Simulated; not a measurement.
**Ti9CrSi20 (cell with a defect): density, localisation and related maps**

```
Cr Ti Si
1.0
    -1.77380   -6.78034    3.57922
    -1.77380    6.78034    3.57922
    -7.09522    0.00000   -3.57922
Cr Ti Si
1 9 20
Direct
  0.98910 0.21090 0.45000
  0.40124 0.60545 0.24991
  0.79784 0.00206 0.04707
  0.19794 0.40216 0.85293
  0.59455 0.79876 0.65009
  0.00402 0.79512 0.54936
  0.40488 0.19598 0.35064
  0.80472 0.59637 0.15139
  0.20261 0.99739 0.95000
  0.60363 0.39528 0.74861
  0.65645 0.54355 0.45000
  0.06056 0.94197 0.25180
  0.45824 0.34116 0.05113
  0.85884 0.74176 0.84887
  0.25803 0.13944 0.64820
  0.33200 0.45493 0.54758
  0.74507 0.86800 0.35242
  0.13852 0.26067 0.15655
  0.54119 0.65881 0.95000
  0.93933 0.06148 0.74345
  0.35087 0.84913 0.45000
  0.75162 0.24959 0.25027
  0.15034 0.64983 0.05068
  0.55017 0.04966 0.84932
  0.95041 0.44838 0.64973
  0.65295 0.14834 0.54947
  0.05166 0.54705 0.35053
  0.45126 0.94894 0.14962
  0.85090 0.34910 0.95000
  0.25106 0.74874 0.75038
```

Spin-polarised.

The calculation used DFT PBE, scalar-relativistic, plane waves, PAW.

In a PAW calculation such maps are meaningful between the atoms, not at the nuclei.

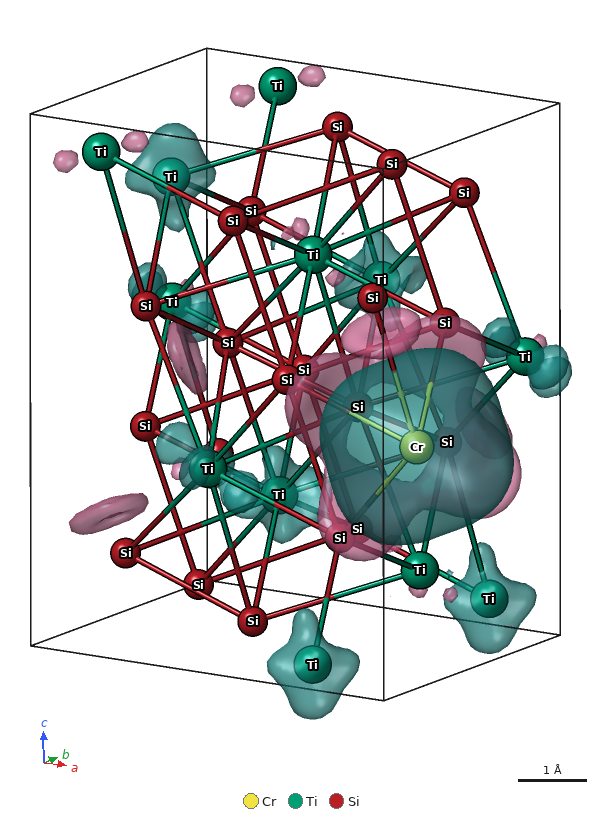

Figure 1. Isosurfaces of the magnetisation density (up minus down) at +0.008 (teal) and −0.008 e/Å³ (pink), seen slightly off an axis. Sticks mark near contacts.

Where is the spin, and how is it ordered?

Answer. The spin density sits on Cr: +1.4 μB in one cell of 30 atoms: a single local moment. The cell of the calculation (30 atoms) carries 1.5 μB of net spin moment.

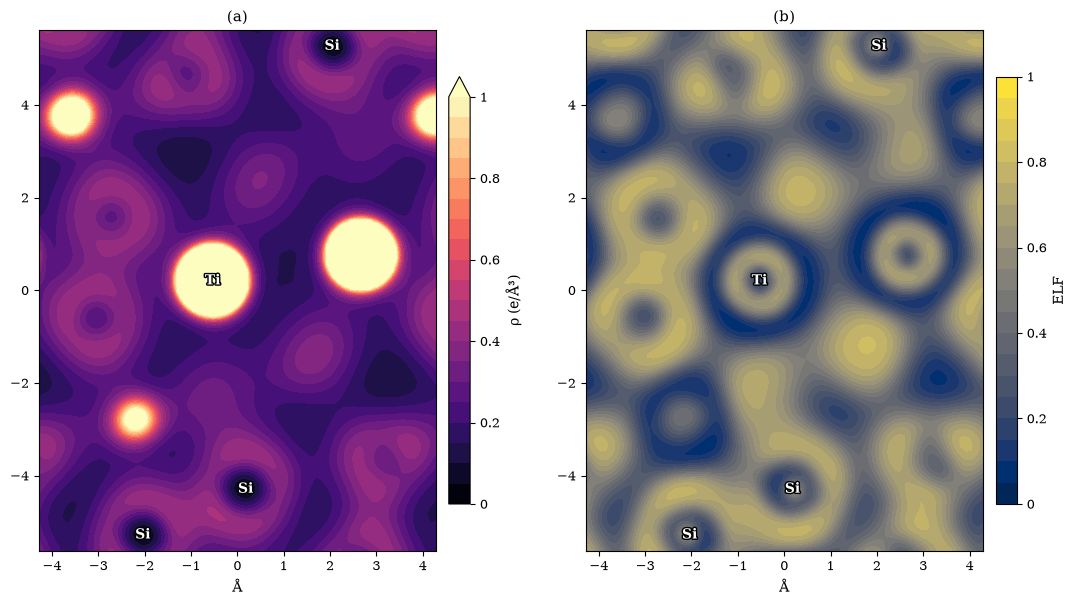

Figure 2. (a) valence charge density (pseudo); (b) ELF on the (101) plane of the calculation cell.

Interpret the plot.

Answer.
- Atoms in the plane: Ti and Si.
- Atoms just off the plane (Ti, 0.3 Å away and Si, 0.5 Å away) can leave unmarked features too.
- Si–Si (2.43 Å): ρ at the midpoint is about 0.43 e/Å³; the ELF peaks at about 0.70 between the atoms.
- Between the atoms the lowest density in this plane is 0.11 e/Å³.
- The features right at Ti lie inside the PAW spheres, where the map follows smoothed inner orbitals and isn't to be read closely.

Does the calculation make it a metal, or give it a gap?

Answer. It has no gap at the Fermi level at this level of theory.

Time and hardware: the PBE relaxation behind this (30 atoms in its input) needed 4.2 min of wall time on 4 threads of Intel Xeon 6975P-C (Granite Rapids), with a peak memory of 2.4 GiB. Command: `dft run input.yaml --threads 4 --pin off --max-ram 10240MiB --backend cpu --events-out ev --progress --plain --runs-dir out`. The host was shared, so the time is rough. The program was a development build.
